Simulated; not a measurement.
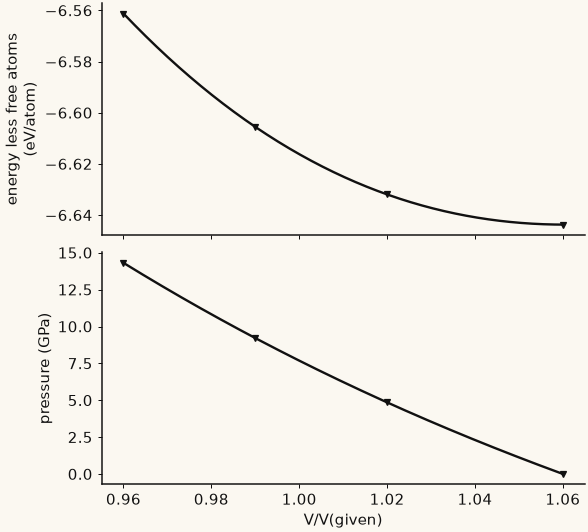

**Figure.** Energy less free atoms and pressure against V/V(given) for MoSe₂, space group R3m (No. 160).

V(given) is 20.22 Å³/atom.

The energy less free atoms falls from −6.5612 eV/atom at V/V(given) 0.96 to −6.6437 eV/atom at 1.06. The pressure falls from 14.3 GPa at V/V(given) 0.96 to 0.0 GPa at 1.06.

How it was computed, with an electronic-structure code: periodic Kohn-Sham DFT of a crystal at fixed atoms, scaled to the stated factor times the given cell; pressure positive in compression, energy less spherical unpolarised free atoms. Level: PBE.

- method: all-electron LAPW
- relativity: scalar
- k mesh: 13×13×13
- occupations: Fermi–Dirac
- smearing width: 0.08 eV
- basis error target: 1 (meV/atom)
- nucleus: Gaussian

Cell as given: a = 6.738 Å, b = 6.738 Å, c = 6.738 Å, α = 28.28°, β = 28.28°, γ = 28.28°; 3 atoms.

Limits of the calculation: the volumes run don't bracket the minimum of the energy, so any equilibrium value is extrapolated; the atomic fractions, and in a volume scan the shape, are frozen while scaling, which makes layered, chain and framework solids too stiff.

Run times: 4 timed runs behind this (inputs of 3 atoms) took 6.7 to 6.8 min of wall time each, on one thread of Arm Neoverse V1. Launch command: `dft run input.yaml --threads 1 --pin off --max-ram 4096MiB --backend cpu --events-out ev --progress --plain --runs-dir out`. The hosts were shared, and the program was a development build.
